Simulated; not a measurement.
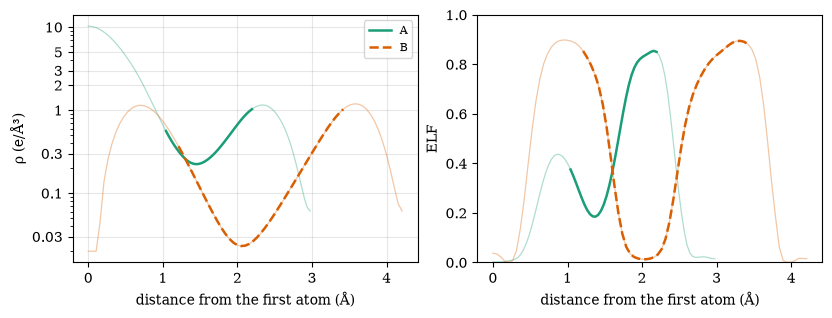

*CsPbBr₃. Valence electron density and ELF along straight lines between neighbouring atoms. Thin, pale parts lie inside the atomic spheres.*

Space group Pm-3m; a cell that goes back to a database of computed crystals (as listed there, or changed since), not necessarily the ambient phase.

Computed with DFT r2SCAN, scalar-relativistic, plane waves, PAW.

In a PAW calculation such maps are meaningful between the atoms, not at the nuclei.

### Which curve belongs to which contact (Cs–Br and Pb–Br)? The first atom named is at distance zero.

Curve A: Pb–Br (2.97 Å): ρ at the midpoint is about 0.23 e/Å³; the ELF is about 0.25 at the midpoint. Curve B: Cs–Br (4.21 Å): ρ is about 0.02 e/Å³ halfway; the ELF is about 0 at the midpoint; an ionic contact with no shared pair.

Time and hardware: the r2SCAN cell relaxation behind this (5 atoms in its input) took 3.9 s on 8 threads of Arm Neoverse V1, with a peak memory of 1.1 GiB. The host was shared with other jobs. The program was a development build.
